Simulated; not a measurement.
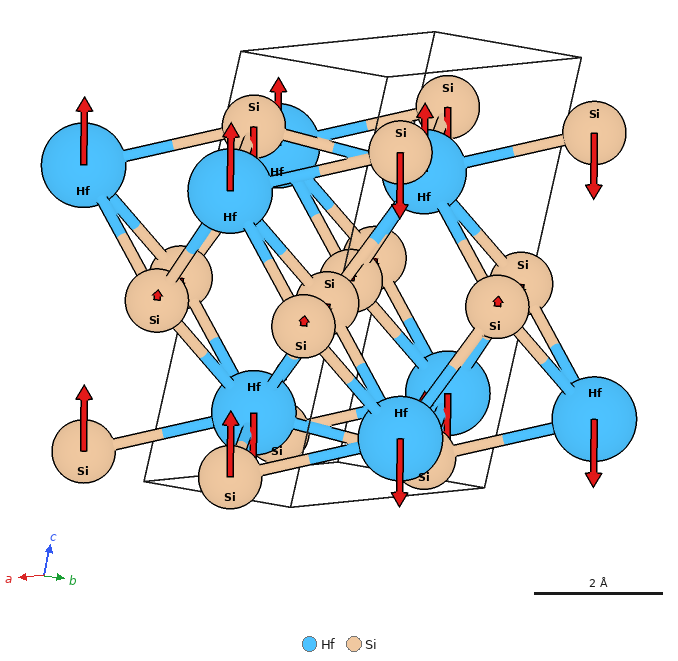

This is a relaxation of solid HfSi$_{2}$ (set up in Cmcm). The starting structure is drawn; red arrows show the displacements (the part carried along by the change of the cell is left out), 30 times their true length.

Style: ball-and-stick. Shown: the cell of the calculation, repeated 2 × 2 × 1 with one cell outlined, from a free direction.

Case: film's bulk on the substrate's plane, third vector and atoms relaxed.

These are results of DFT LDA, scalar-relativistic, plane waves, PAW, not measurements. (plane-wave cutoff 420 eV; k-point mesh 9 × 9 × 5; occupations gaussian; smearing width 0.1 eV; no spin polarisation; cell relaxed at fixed a, b, gamma; force threshold 0.01 eV/Å; at most 50 steps)

Question: What did the optimiser do to the structure, and how much energy did it gain?

Answer: After 3 accepted moves (5 points after the start) the energy has fallen by 15.3 meV per atom. The largest force component goes from 0.87 to 0.0013 eV/Å. The pressure goes from −5.88 to −9.38 GPa. The line search rejected the trial step at point 1 of the run, counted from 0. At 1 point the geometry stayed and the basis and grid were re-selected for the new cell (energy shift of 0.1 meV per atom at most each time). The largest moves relative to the cell, 0.037 Å, are those of Hf atoms. Largest moves by element: Hf 0.037 Å, Si 0.036 Å. The volume changes by +2.2 %, with a = b unchanged at 3.820 Å, c 6.936 → 7.076 Å (+2.0 %), β 106.0° → 105.7°. Some distances before and after: Si–Si 2.410 → 2.474 Å, Hf–Si 2.719 → 2.782 Å, Hf–Si 2.862 → 2.895 Å, Hf–Si 2.781 → 2.768 Å. Among the angles between lasting bonds that change: Hf–Si–Hf 89.1° → 87.0°. The space group stays Cmcm (No. 63).

Timing: the LDA cell relaxation behind this (6 atoms in its input) took 19 s of wall time on 4 threads of AMD EPYC 9R45 (Zen 5), with a peak memory of 0.7 GiB. Launch command: `dft run input.yaml --threads 4 --pin off --max-ram 8192MiB --backend cpu --events-out ev --progress --plain --runs-dir out`. The host was shared with other jobs. The program was a development build.
